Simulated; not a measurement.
A series of calculations on TaF3

Part 1: Relaxation

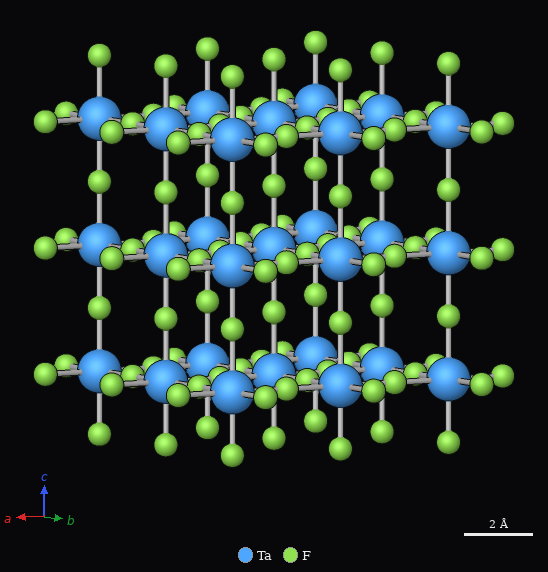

Starting structure of crystalline TaF$_{3}$ (set up in Pm-3m). A ball-and-stick model of the cell of the calculation, repeated 2 × 2 × 2 with one cell outlined, seen from a free direction.

Case: relaxed at 60 GPa.

Theory: DFT PBEsol, scalar-relativistic, plane waves, PAW.

Input
```yaml
crystal:
  lattice:
    - [3.7428552598, 0.0, 0.0]
    - [0.0, 3.7428552598, 0.0]
    - [0.0, 0.0, 3.7428552598]
  atoms:
    - { symbol: Ta, position: [0.0, 0.0, 0.0] }
    - { symbol: F, position: [0.5, 0.0, 0.0] }
    - { symbol: F, position: [0.0, 0.5, 0.0] }
    - { symbol: F, position: [0.0, 0.0, 0.5] }
basis:
  ecutwfc: 420
kpoints:
  mp_grid: { grid: [12, 12, 12] }
hamiltonian:
  xc: pbesol
scf:
  occupations: { method: gaussian, width: 0.1 }
output:
  forces: true
  stress: true
  eigenvalues: true
relax:
  adjacent_minimum: "off"
  f_tol: 0.008
  max_steps: 50
  cell: { stress_tol: 0.08, p_target: 60.0 }
```

Launched with:
```bash
dft run input.yaml --threads 1 --pin off --max-ram 2560MiB --backend cpu --events-out ev --progress --plain --runs-dir out
```

> Where does the relaxation end?

After 3 accepted moves (5 points after the start) the energy has risen by 104 meV per atom. With the target pressure of 60 GPa, the enthalpy E + pV changes by −7.2 meV per atom. All forces vanish by symmetry, so only the cell relaxes. The pressure goes from 52.36 to 59.99 GPa. The SCF was repeated twice at an unchanged geometry on a basis and grid sized afresh for the cell, which shifted the energy by 1.0 meV per atom at most. No atom moves by more than 0.005 Å relative to the cell. The drawn cell changes as follows: a = b = c 3.743 → 3.714 Å (−0.8 %); the volume changes by −2.3 %. Near-neighbour distances that change, for instance: Ta1–F2 1.871 → 1.857 Å. The space group stays Pm-3m (No. 221). The run took 34 s on 1 thread of Arm Neoverse V1, with other jobs on the host, peak memory 0.37 GiB.

Part 2: Relaxation

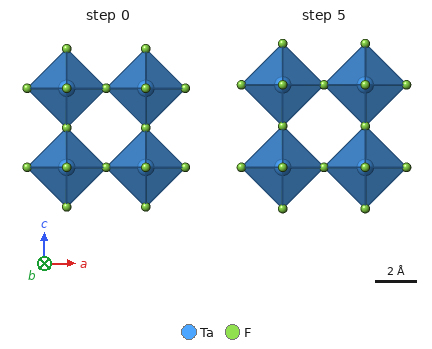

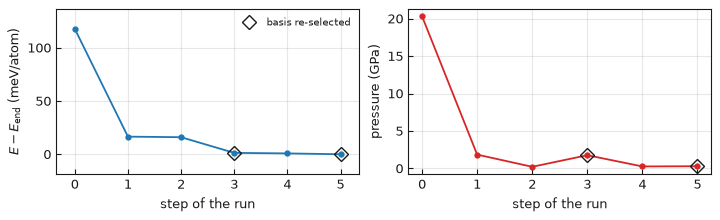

First and last geometry of a relaxation of solid TaF$_{3}$ (set up in Pm-3m) (coarse preliminary run), with the history of the run. The picture is a polyhedral view of the cell of the calculation, seen along the b axis.

Computed with an electronic-structure code, DFT PBEsol, scalar-relativistic, plane waves, PAW. (plane-wave cutoff 420 eV; k-point mesh 6 × 6 × 6; occupations gaussian; smearing width 0.1 eV; no spin polarisation; cell and atoms relaxed; force threshold 0.05 eV/Å; at most 80 steps)

**Read the history and describe the run.**

It converged. No atom moves by more than 0.005 Å relative to the cell. The volume changes by +13.8 %, with a = b = c 3.901 → 4.072 Å (+4.4 %). Near-neighbour distances that change, for instance: F–Ta 1.951 → 2.036 Å. The space group stays Pm-3m (No. 221). After 3 accepted moves (5 points after the start) the energy has fallen by 118 meV per atom. All forces vanish by symmetry, so only the cell relaxes. The pressure goes from 20.31 to 0.29 GPa. The SCF was repeated twice at an unchanged geometry on a basis and grid sized afresh for the cell, which shifted the energy by 14.7 meV per atom at most.

```json
{"step": "0", "E − E(0), meV/atom": "0.00", "pressure, GPa": "20.31", "volume, Å³/atom": "14.843", "note": ""}
{"step": "1", "E − E(0), meV/atom": "-101.22", "pressure, GPa": "1.84", "volume, Å³/atom": "16.497", "note": ""}
{"step": "2", "E − E(0), meV/atom": "-101.76", "pressure, GPa": "0.21", "volume, Å³/atom": "16.682", "note": ""}
{"step": "3", "E − E(0), meV/atom": "-116.46", "pressure, GPa": "1.76", "volume, Å³/atom": "16.682", "note": "same geometry, new basis"}
{"step": "4", "E − E(0), meV/atom": "-116.97", "pressure, GPa": "0.26", "volume, Å³/atom": "16.885", "note": ""}
{"step": "5", "E − E(0), meV/atom": "-117.77", "pressure, GPa": "0.29", "volume, Å³/atom": "16.885", "note": "same geometry, new basis"}
```

Part 3: A change

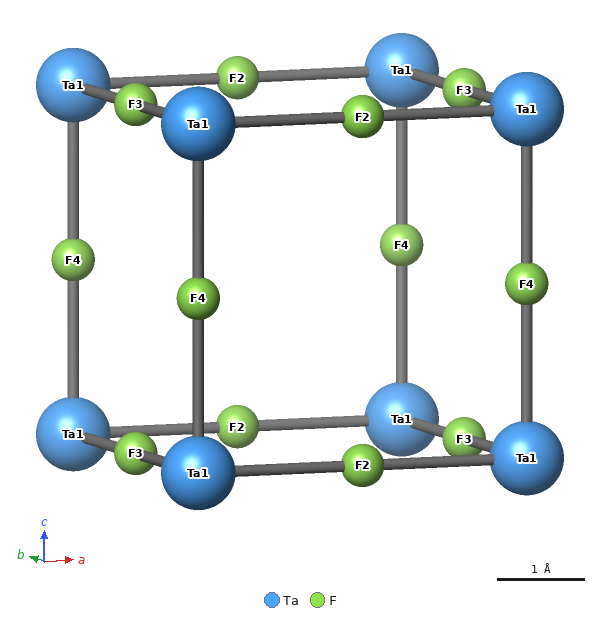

This is solid TaF₃ (set up in Pm-3m). The picture is a ball-and-stick view of the cell of the calculation, seen slightly off an axis.

These are results of DFT PBEsol, scalar-relativistic, plane waves, PAW, not measurements. Set-up: plane-wave cutoff 420 eV; occupations gaussian; smearing width 0.1 eV; no spin polarisation. The k-mesh is chosen for each cell (10×10×10, 12×12×12).

Change: The crystal is put under a hydrostatic pressure of 30 GPa. Cell and atoms are relaxed at that pressure.

### Predict the response.

The energy rises by 218 meV per atom. (The two runs use different k-meshes.) The pressure goes from 0.0 to 30.0 GPa. Cell: a = b = c 4.076 → 3.844 Å (−5.7 %). Volume −16.1 %. The atoms keep their places relative to the cell (all moves are under 0.005 Å). Some distances before and after: F–Ta 2.038 → 1.922 Å. The space group stays Pm-3m (No. 221).

Drawn alike, the variant:

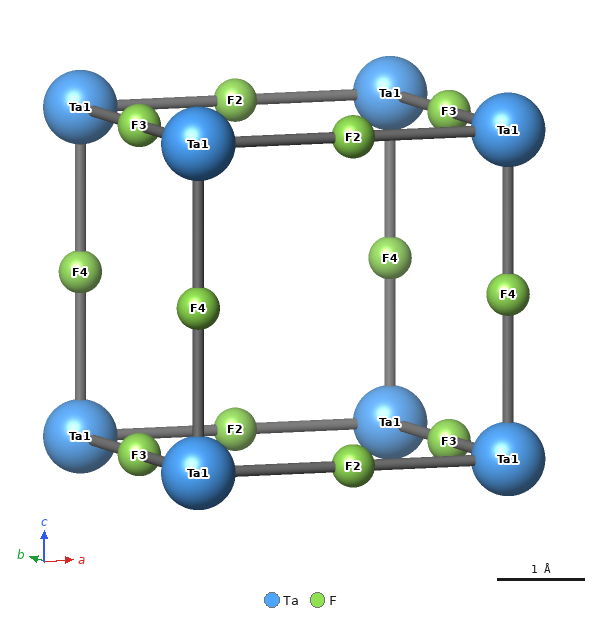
